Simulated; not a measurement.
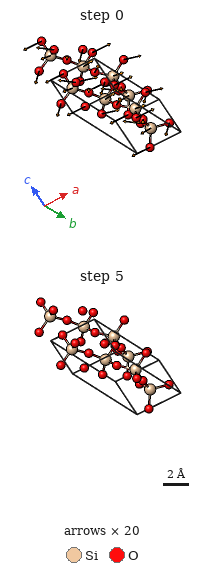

The structure of crystalline SiO₂ (set up in C222_1) before (top) and after (bottom) a relaxation, at one scale. The orange arrows give the displacements (the part carried along by the change of the cell is left out), 20 times their true length.

A ball-and-stick model of the cell of the calculation, repeated 1 × 1 × 2 with one cell outlined, seen from a free direction.

Case: volume × 0.91, shape and atoms relaxed.

Level of theory: DFT PBE, scalar-relativistic, plane waves, PAW.

Input
```yaml
crystal:
  lattice:
    - [4.8539547607, 0.0, -0.0225569019]
    - [0.0, 8.1150883255, 0.0]
    - [-2.4068127906, 0.0, 4.3707776536]
  atoms:
    - { symbol: Si, position: [0.5650018662, 0.9383247291, 0.3266574309] }
    - { symbol: Si, position: [0.4349981338, 0.4383247291, 0.6733425691] }
    - { symbol: Si, position: [0.2383114843, 0.0641764179, 0.6732800333] }
    - { symbol: Si, position: [0.7616885157, 0.5641764179, 0.3267199667] }
    - { symbol: O, position: [0.8687693062, 0.054444195, 0.4288074194] }
    - { symbol: O, position: [0.1312306938, 0.554444195, 0.5711925806] }
    - { symbol: O, position: [0.2892559935, 0.0012357636, -4.30142e-05] }
    - { symbol: O, position: [0.5600750644, 0.4480698891, 0.4288881001] }
    - { symbol: O, position: [0.3486132124, 0.251250005, 0.6972428821] }
    - { symbol: O, position: [0.7107440065, 0.5012357636, 1.0000430142] }
    - { symbol: O, position: [0.4399249356, 0.9480698891, 0.5711118999] }
    - { symbol: O, position: [0.6513867876, 0.751250005, 0.3027571179] }
basis:
  ecutwfc: 420
kpoints:
  mp_grid: { grid: [6, 4, 6] }
hamiltonian:
  xc: pbe
scf:
  occupations: { method: gaussian, width: 0.02 }
output:
  forces: true
  stress: true
  eigenvalues: true
relax:
  adjacent_minimum: "off"
  f_tol: 0.01
  max_steps: 30
  cell: { stress_tol: 0.1, fix: [volume] }
```

Launched with:
```bash
dft run input.yaml --threads 2 --pin off --max-ram 5120MiB --backend cpu --events-out ev --progress --plain --runs-dir out
```

**Describe what moved and what it gained.**

The largest moves relative to the cell, 0.10 Å, are those of O7 and O10. O7 goes along −a. Largest moves by element: O 0.10 Å, Si 0.06 Å. The drawn cell changes at constant volume: a 4.854 → 4.833 Å (−0.4 %), b 8.115 → 8.104 Å (−0.1 %), c 4.990 → 5.006 Å (+0.3 %), β 119.1° → 118.9°. Some distances before and after: Si1–O5 1.610 → 1.627 Å, Si1–O11 1.607 → 1.624 Å, Si1–O12 1.595 → 1.611 Å. Among the angles between lasting bonds that change: Si1–O5–Si3 141.4° → 138.3°, Si1–O7–Si3 140.3° → 137.5°. The space group stays C222_1 (No. 20). Over 4 accepted moves (5 points after the start) the energy falls by 84.6 meV per cell of the calculation. The largest force component goes from 0.4 to 0.0012 eV/Å. Pressure: 6.95 GPa at the start and 2.07 GPa at the end. The SCF was repeated once at an unchanged geometry on a basis and grid sized afresh for the cell, which shifted the energy by 0.3 meV per cell of the calculation at most. Cost: 87 s on 2 threads of Intel(R) Xeon(R) CPU @ 2.60GHz (Ice Lake) (shared host), peak memory 0.67 GiB.
